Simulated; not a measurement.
## Al₈CuAs₈: nudged elastic band (part 3 of 3)

Continued. System: Al₈CuAs₈ (defect cell, 17 atoms in the cell). Method: DFT PBEsol, scalar-relativistic, plane waves, PAW, no spin polarisation; cutoff 420 eV, 2×2×2 k-mesh, Gaussian smearing of 0.02 eV. The structure derives from a Materials Project entry. It belongs to a series of runs on one base structure; here: climbing-image band for the jump of Cu by 1.08 A.

Geometry of the input (Å; fractional positions):
```
0.0000  5.6758  -5.6758
5.6758  5.6758  0.0000
5.6758  0.0000  -5.6758
Al 0.4976  0.0121  0.4977
Al 0.5120  0.5160  0.5119
Al 0.0045  0.0039  0.4951
Al 0.0114  0.4974  0.4981
Al 0.4950  0.0038  0.0045
Al 0.4981  0.4974  0.0113
Al -0.0019  -0.0012  -0.0019
Al 0.0036  0.4946  0.0036
As 0.1231  0.1225  0.1231
As 0.1248  0.6250  0.1248
As 0.6252  0.1250  0.1252
As 0.6203  0.6204  0.1402
As 0.1252  0.1250  0.6252
As 0.1402  0.6204  0.6203
As 0.6202  0.1424  0.6202
As 0.6371  0.6377  0.6371
Cu 0.7832  0.7848  0.7832
```

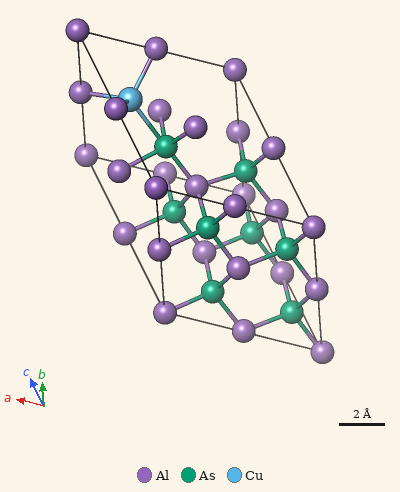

**Figure 1.** The starting structure (ball-and-stick view of the cell of the calculation, seen at an oblique angle). An atom can appear more than once, as a periodic image.

### Output, continued
```
  k-point 7: bands = ["-104.8990", "-62.4644", "-62.4578", "-62.4260", "-27.7268", "-27.7255", "-27.7066", "-27.7051", "-27.7032", "-27.7027", "-27.7022", "-27.7011", "-27.6832", "-27.6815", "-27.6806", "-27.6788", "-27.6781", "-27.6773", "-27.6758", "-27.6750", "-27.6579", "-27.6560", "-27.6556", "-27.6537", "-27.4592", "-27.4591", "-27.4571", "-27.4571", "-27.4550", "-27.4546", "-27.4531", "-27.4529", "-27.4523", "-27.4509", "-27.4497", "-27.4476", "-27.4468", "-27.4459", "-27.4447", "-27.4439", "-27.4420", "-27.4403", "-27.4399", "-27.4381", "-4.7647", "-4.4845", "-3.6884", "-3.6707", "-3.5850", "-3.4108", "-3.3235", "-3.3178", "1.0269", "1.5868", "1.6253", "1.6764", "1.7059", "1.8226", "2.8727", "3.0485", "3.5272", "3.5328", "3.6085", "3.9055", "3.9662", "4.0239", "4.0758", "4.1019", "4.6549", "4.7064", "4.9691", "5.0186", "5.1130", "5.1982", "5.2953", "5.5561", "5.5972", "6.3799", "6.3879", "6.5854", "6.6276", "8.2730", "9.1025", "9.1774", "9.1956", "9.2871", "9.3487", "9.3650", "9.3665", "11.3284", "11.3576", "11.3986", "11.6285", "11.7043", "11.7179", "11.8345", "11.8471", "11.9094", "11.9663"]
this run last wrote the band of iteration 6 to [file]; this run last wrote the band within `neb.f_tol` of iteration 4 to [file]
--- NEB band (7 images, 6 band iterations, 214 SCF iterations) ---
  forward barrier  = 0.021230 eV
  backward barrier = 0.021230 eV
  lagrangian_above_aufbau_ev (what the smearing adds, to first order; not taken off the barriers): saddle image -0.000001 eV, end points -0.002818 and -0.002817 eV
  climbing image's point = of an order that was not read
  energies are F+E_penalty+E_count in eV, relative to image 0
  image     s (Å)  Δ vs image 0  max|band force component| (eV/Å)
      0    0.0000      0.000000                                 —
      1    0.2060      0.005880                          1.796e-2
      2    0.4119      0.016714                          3.331e-2
  *   3    0.6178      0.021230                          3.566e-2
      4    0.8230      0.016101                          3.180e-2
      5    1.0280      0.005320                          2.123e-2
      6    1.2331     -0.000000                                 —
  climbing-image geometry (image 3):
  cell:  # Å, volume = 365.6888 Å³
    - [0.0, 5.675801601, -5.675801601]
    - [5.675801601, 5.675801601, 0.0]
    - [5.675801601, 0.0, -5.675801601]
  atoms:
    - { symbol: Al, position: [0.4982995291927073, 0.007742825458236902, 0.4976510099593218] }
    - { symbol: Al, position: [0.5141233126447748, 0.5143999924319793, 0.48531738573440036] }
    - { symbol: Al, position: [0.004156123234448084, 0.0044621132128131735, 0.49564233792602397] }
    - { symbol: Al, position: [0.00755450009676506, 0.4985299445985851, 0.49758241431455885] }
    - { symbol: Al, position: [0.4982932007851646, 0.007789948772930738, -0.003811193243194594] }
    - { symbol: Al, position: [0.49621864161482987, 0.49649736282628953, 0.0035903174346758326] }
    - { symbol: Al, position: [0.0008328830046742277, 0.0009594279589941896, -0.0008528604059929457] }
    - { symbol: Al, position: [0.00760634097881452, 0.4984992837728859, -0.003751130686643842] }
    - { symbol: As, position: [0.12542465004120457, 0.12564501969718772, 0.12288745948877343] }
    - { symbol: As, position: [0.12341841789487737, 0.6276065215653694, 0.12443788545570841] }
    - { symbol: As, position: [0.6274074571213692, 0.12363141067051236, 0.12442338861073016] }
    - { symbol: As, position: [0.6291341931218537, 0.6292798302159008, 0.11386195864704746] }
    - { symbol: As, position: [0.12535852928601404, 0.12560154444753896, 0.6260956608540038] }
    - { symbol: As, position: [0.14082339503916352, 0.6226009547330305, 0.6183119444237165] }
    - { symbol: As, position: [0.6223450348412061, 0.141129323189771, 0.6182710183498932] }
    - { symbol: As, position: [0.6288359538148495, 0.6289948028276526, 0.6275044895404686] }
    - { symbol: Cu, position: [0.769646634437284, 0.7700688259203213, 0.7293987812965091] }
```

### The last band as extended XYZ (Å, eV, eV/Å)
```
17
Lattice="0.0000 5.6758 -5.6758 5.6758 5.6758 0.0000 5.6758 0.0000 -5.6758" Properties=species:S:1:pos:R:3:forces:R:3 image=0 energy=-49293.77933
Al    2.8932    2.8931   -5.6491    0.0086   0.0089  -0.0083
Al    5.8346    5.8352   -5.8119   -0.0155  -0.0160  -0.0030
Al    2.8319    0.0477   -2.8356    0.0083  -0.0137   0.0048
Al    5.6501    2.8877   -2.8914   -0.0054   0.0072   0.0062
Al    0.0476    2.8316   -2.8355   -0.0133   0.0087   0.0049
Al    2.8876    5.6503   -2.8913    0.0068  -0.0059   0.0063
Al   -0.0178   -0.0177    0.0218   -0.0064  -0.0068  -0.0065
Al    2.8275    2.8274   -0.0408    0.0085   0.0090   0.0021
As    1.3936    1.3934   -1.3970    0.0000   0.0001   0.0017
As    4.2557    4.2557   -1.4168    0.0008   0.0008  -0.0002
As    1.4202    4.2580   -4.2590    0.0003  -0.0003  -0.0012
As    4.3169    7.0421   -4.3161    0.0060  -0.0059  -0.0072
As    4.2581    1.4203   -4.2591   -0.0003   0.0003  -0.0012
As    7.0421    4.3172   -4.3164   -0.0057   0.0056  -0.0069
As    4.3282    4.3282   -7.0397    0.0044   0.0044   0.0079
As    7.2353    7.2355   -7.2318   -0.0004  -0.0003   0.0003
Cu    8.8995    8.8996   -8.8906    0.0033   0.0039   0.0003
17
Lattice="0.0000 5.6758 -5.6758 5.6758 5.6758 0.0000 5.6758 0.0000 -5.6758" Properties=species:S:1:pos:R:3:forces:R:3 image=1 energy=-49293.77344
Al    2.8855    2.8861   -5.6437   -0.0083  -0.0003  -0.0018
Al    5.7848    5.8454   -5.7829    0.0181  -0.0190  -0.0151
Al    2.8360    0.0498   -2.8332   -0.0036  -0.0079   0.0014
Al    5.6457    2.8861   -2.8833    0.0034   0.0002   0.0069
Al    0.0272    2.8458   -2.8215   -0.0071   0.0009  -0.0023
Al    2.8726    5.6344   -2.8706   -0.0059   0.0080   0.0055
Al   -0.0043   -0.0014    0.0060   -0.0059  -0.0045   0.0071
Al    2.8238    2.8458   -0.0253    0.0010   0.0015   0.0076
As    1.4045    1.4139   -1.4025   -0.0010  -0.0004   0.0027
As    4.2626    4.2585   -1.4056   -0.0088  -0.0049  -0.0045
As    1.4073    4.2584   -4.2606    0.0049  -0.0039   0.0080
As    4.2858    7.0638   -4.2840    0.0080  -0.0090  -0.0078
As    4.2648    1.4175   -4.2627   -0.0096   0.0068   0.0101
As    7.0367    4.3295   -4.3119   -0.0101   0.0031   0.0029
As    4.3141    4.3295   -7.0340   -0.0025   0.0033   0.0102
As    7.2109    7.2152   -7.2088    0.0036   0.0151  -0.0041
Cu    8.7687    8.8197   -8.7654    0.0237   0.0108  -0.0267
17
Lattice="0.0000 5.6758 -5.6758 5.6758 5.6758 0.0000 5.6758 0.0000 -5.6758" Properties=species:S:1:pos:R:3:forces:R:3 image=2 energy=-49293.76261
Al    2.8773    2.8792   -5.6471   -0.0110   0.0050  -0.0059
Al    5.7337    5.8492   -5.7331    0.0227  -0.0311  -0.0084
Al    2.8372    0.0524   -2.8339   -0.0128  -0.0005  -0.0031
Al    5.6476    2.8790   -2.8748    0.0188   0.0070  -0.0028
Al    0.0237    2.8604   -2.8121   -0.0142  -0.0036  -0.0107
Al    2.8544    5.6276   -2.8523   -0.0047   0.0173  -0.0072
Al   -0.0001    0.0060    0.0009    0.0029  -0.0082   0.0094
Al    2.8148    2.8601   -0.0231   -0.0033  -0.0012   0.0288
As    1.4064    1.4210   -1.4051    0.0112   0.0075  -0.0087
As    4.2676    4.2610   -1.4033   -0.0149  -0.0147  -0.0040
As    1.4048    4.2605   -4.2661    0.0035  -0.0111   0.0152
As    4.2512    7.0999   -4.2495    0.0063   0.0053  -0.0086
As    4.2675    1.4197   -4.2663   -0.0171   0.0060   0.0206
As    7.0381    4.3325   -4.3088   -0.0162   0.0000  -0.0080
As    4.3106    4.3323   -7.0362    0.0136   0.0079   0.0237
As    7.1765    7.1813   -7.1750   -0.0030   0.0164   0.0010
Cu    8.6379    8.7684   -8.6338    0.0184  -0.0022  -0.0312
17
Lattice="0.0000 5.6758 -5.6758 5.6758 5.6758 0.0000 5.6758 0.0000 -5.6758" Properties=species:S:1:pos:R:3:forces:R:3 image=3 energy=-49293.75810
Al    2.8685    2.8722   -5.6528   -0.0102  -0.0089   0.0125
Al    5.6742    5.8377   -5.6726    0.0033   0.0000  -0.0006
Al    2.8385    0.0489   -2.8368    0.0013   0.0356  -0.0041
Al    5.6537    2.8724   -2.8671   -0.0081  -0.0107   0.0057
Al    0.0226    2.8724   -2.8066    0.0133  -0.0029  -0.0091
Al    2.8384    5.6345   -2.8368   -0.0068  -0.0007   0.0007
Al    0.0006    0.0102    0.0001    0.0007  -0.0037   0.0054
Al    2.8081    2.8726   -0.0219    0.0045  -0.0044  -0.0089
As    1.4106    1.4250   -1.4094   -0.0081  -0.0086   0.0067
As    4.2685    4.2627   -1.4068    0.0070   0.0125   0.0020
As    1.4079    4.2627   -4.2672   -0.0020   0.0111  -0.0070
As    4.2179    7.1425   -4.2171   -0.0009   0.0032   0.0026
As    4.2665    1.4244   -4.2651    0.0064  -0.0038  -0.0079
As    7.0432    4.3330   -4.3087   -0.0078  -0.0097  -0.0056
As    4.3102    4.3333   -7.0415    0.0067  -0.0097   0.0089
As    7.1316    7.1392   -7.1307    0.0038   0.0070  -0.0023
Cu    8.5107    8.7391   -8.5083   -0.0033  -0.0062   0.0012
17
Lattice="0.0000 5.6758 -5.6758 5.6758 5.6758 0.0000 5.6758 0.0000 -5.6758" Properties=species:S:1:pos:R:3:forces:R:3 image=4 energy=-49293.76322
Al    2.8620    2.8585   -5.6514   -0.0041  -0.0048  -0.0226
Al    5.6148    5.8494   -5.6134   -0.0085  -0.0292   0.0113
Al    2.8415    0.0498   -2.8400   -0.0071   0.0115   0.0044
Al    5.6520    2.8583   -2.8612    0.0243  -0.0038   0.0029
Al    0.0273    2.8794   -2.7995    0.0033  -0.0053   0.0095
Al    2.8217    5.6271   -2.8212   -0.0065   0.0153   0.0062
Al   -0.0001    0.0032    0.0007    0.0128   0.0049  -0.0124
Al    2.8004    2.8791   -0.0270   -0.0112  -0.0039  -0.0021
As    1.4090    1.4187   -1.4086    0.0189   0.0026  -0.0172
As    4.2711    4.2596   -1.4095    0.0015  -0.0118  -0.0080
As    1.4100    4.2593   -4.2705    0.0081  -0.0102  -0.0017
As    4.1734    7.1821   -4.1727   -0.0009   0.0261   0.0001
As    4.2698    1.4198   -4.2692   -0.0062  -0.0008   0.0074
As    7.0406    4.3308   -4.3150   -0.0006   0.0005  -0.0094
As    4.3163    4.3311   -7.0391    0.0105   0.0026   0.0016
As    7.0993    7.0966   -7.0986   -0.0053   0.0109   0.0042
Cu    8.3850    8.7726   -8.3826   -0.0290  -0.0046   0.0259
17
Lattice="0.0000 5.6758 -5.6758 5.6758 5.6758 0.0000 5.6758 0.0000 -5.6758" Properties=species:S:1:pos:R:3:forces:R:3 image=5 energy=-49293.77400
Al    2.8523    2.8429   -5.6486   -0.0008   0.0024  -0.0064
Al    5.5666    5.8446   -5.5653   -0.0149  -0.0223   0.0148
Al    2.8407    0.0469   -2.8400   -0.0001  -0.0037  -0.0003
Al    5.6491    2.8428   -2.8520    0.0062   0.0028   0.0009
Al    0.0300    2.8845   -2.7904    0.0030  -0.0003  -0.0024
Al    2.8033    5.6334   -2.8032    0.0043   0.0025  -0.0038
Al    0.0052   -0.0044   -0.0049    0.0086  -0.0025  -0.0089
Al    2.7908    2.8842   -0.0299    0.0023   0.0001  -0.0029
As    1.4117    1.4157   -1.4116    0.0083   0.0042  -0.0078
As    4.2682    4.2561   -1.4144    0.0000  -0.0039  -0.0036
As    1.4145    4.2560   -4.2678    0.0036  -0.0036   0.0000
As    4.1403    7.2141   -4.1399   -0.0046   0.0202   0.0045
As    4.2717    1.4110   -4.2714    0.0041  -0.0031  -0.0038
As    7.0372    4.3273   -4.3163    0.0066   0.0009  -0.0064
As    4.3170    4.3278   -7.0362    0.0065   0.0012  -0.0063
As    7.0655    7.0601   -7.0652   -0.0067  -0.0032   0.0068
Cu    8.2527    8.8248   -8.2514   -0.0266   0.0083   0.0256
17
Lattice="0.0000 5.6758 -5.6758 5.6758 5.6758 0.0000 5.6758 0.0000 -5.6758" Properties=species:S:1:pos:R:3:forces:R:3 image=6 energy=-49293.77933
Al    2.8439    2.8356   -5.6281   -0.0083  -0.0048  -0.0137
Al    5.5170    5.8119   -5.5164    0.0155   0.0029  -0.0161
Al    2.8483    0.0408   -2.8484   -0.0085  -0.0021   0.0090
Al    5.6282    2.8355   -2.8442    0.0133  -0.0049   0.0087
Al    0.0257    2.8914   -2.7881    0.0054  -0.0061   0.0072
Al    2.7826    5.6491   -2.7827   -0.0086   0.0083   0.0089
Al    0.0178   -0.0218   -0.0177    0.0065   0.0065  -0.0068
Al    2.7882    2.8913   -0.0255   -0.0068  -0.0063  -0.0059
As    1.4201    1.4168   -1.4201   -0.0008   0.0002   0.0008
As    4.2556    4.2590   -1.4178   -0.0003   0.0012  -0.0003
As    1.4177    4.2591   -4.2555    0.0003   0.0012   0.0003
As    4.1163    7.2318   -4.1161    0.0004  -0.0003  -0.0003
As    4.2822    1.3970   -4.2824    0.0000  -0.0017   0.0001
As    7.0347    4.3161   -4.3095   -0.0060   0.0072  -0.0059
As    4.3095    4.3164   -7.0344    0.0057   0.0069   0.0056
As    7.0234    7.0397   -7.0234   -0.0044  -0.0079   0.0044
Cu    8.1279    8.8906   -8.1278   -0.0033  -0.0003   0.0039
```

Cost: a run of the PBEsol path search behind this (17 atoms in its input) took 2.5 min (wall time) on 4 threads of Intel Xeon Platinum 8488C (Sapphire Rapids), with a peak memory of 2.3 GiB. Launch command: `dft run input.yaml --threads 4 --pin off --max-ram 8192MiB --backend cpu --events-out ev --progress --plain --runs-dir out`. The host was shared with other jobs. The program was a development build.
